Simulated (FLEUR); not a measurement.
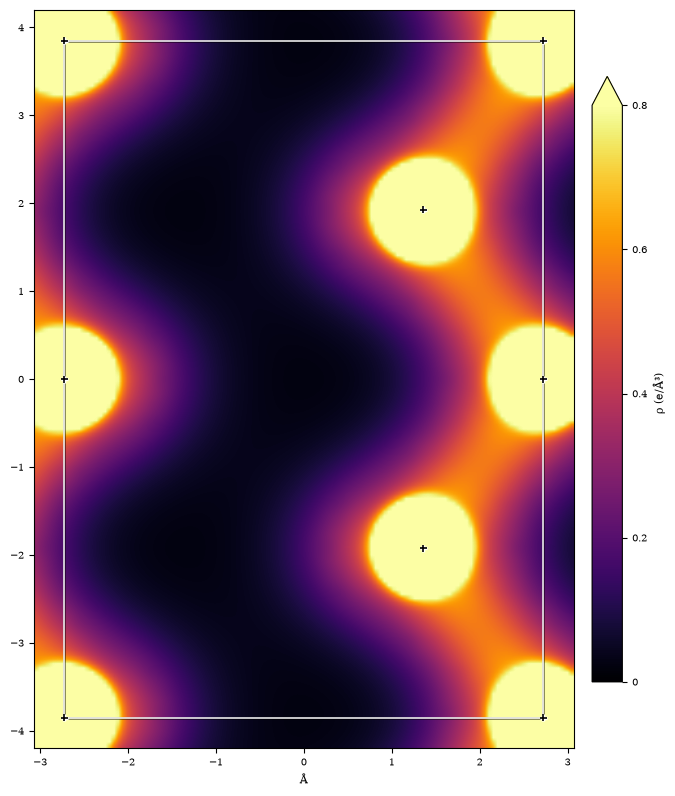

The electron density on a plane through atoms (crosses mark nuclei in the plane).

The calculation used Kohn-Sham DFT of a periodic cell, PBEsol, all-electron in FLEUR MaX-R8.1 (patched build s14).

Candidates:
A. HfS₂, a = 3.64 Å, b = 3.64 Å, c = 6.06 Å, α = 90.00°, β = 90.00°, γ = 120.00°. Space group P-3m1; a cell that goes back to a database of computed crystals (as listed there, or changed since), not necessarily the ambient phase.
B. Si, a = 5.44 Å, b = 5.44 Å, c = 5.44 Å, α = 90.00°, β = 90.00°, γ = 90.00°. Space group Fd-3m; a cell that goes back to a database of computed crystals (as listed there, or changed since), not necessarily the ambient phase.

**Which candidate gave the map?**

Candidate B: Si on the (011) plane of the conventional cell, which holds Si. Si–Si (2.36 Å): ρ at the midpoint is about 0.57 e/Å³.

Timing: of two timed runs behind this (PBEsol band structure; inputs of 2 to 3 atoms), the shorter took 10 s of wall time and the longer 8.1 min, on one thread of Arm Neoverse V1 or Intel Xeon Platinum 8581C (Emerald Rapids). The hosts were shared with other jobs, which can slow a run.
